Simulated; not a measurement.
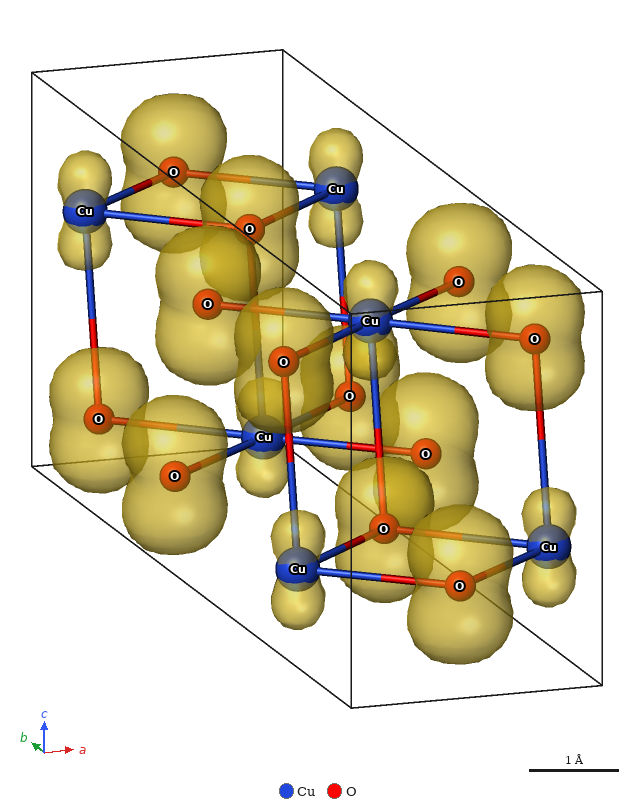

The picture shows: CuO₂. Isosurface of the spin density at +0.08 e/Å³ (yellow), seen slightly off an axis. Sticks mark near contacts.

Space group Cmcm; a cell that goes back to a database of computed crystals (as listed there, or changed since), not necessarily the ambient phase; not relaxed (largest force 1.5 eV/Å); computed pressure about −15 GPa in this cell; Hubbard U of 4 eV on Cu d only; spin-polarised.

Method: DFT PBE+U, scalar-relativistic, plane waves, PAW.

Core electrons are frozen (PAW), and the valence fields are smoothed inside the atomic spheres.

```
Cu O
1.0
     2.98548    0.00000    0.00000
     0.00000   11.01262    0.00000
     0.00000    0.00000    4.58979
Cu O
4 8
Direct
  0.00000 0.16725 0.25000
  0.50000 0.66725 0.25000
  0.00000 0.83275 0.75000
  0.50000 0.33275 0.75000
  0.00000 0.55149 0.25000
  0.50000 0.05149 0.25000
  0.00000 0.44851 0.75000
  0.50000 0.94851 0.75000
  0.00000 0.78897 0.25000
  0.50000 0.28897 0.25000
  0.00000 0.21103 0.75000
  0.50000 0.71103 0.75000
```

Question: Where is the spin, and how is it ordered?

Answer: The largest spin moments sit on O: +0.5 μB (×4) and +0.4 μB (×4) in one cell of 12 atoms: parallel main moments (a ferromagnetic arrangement) in this solution. The cell of the calculation (6 atoms) carries 2.0 μB of net spin moment.
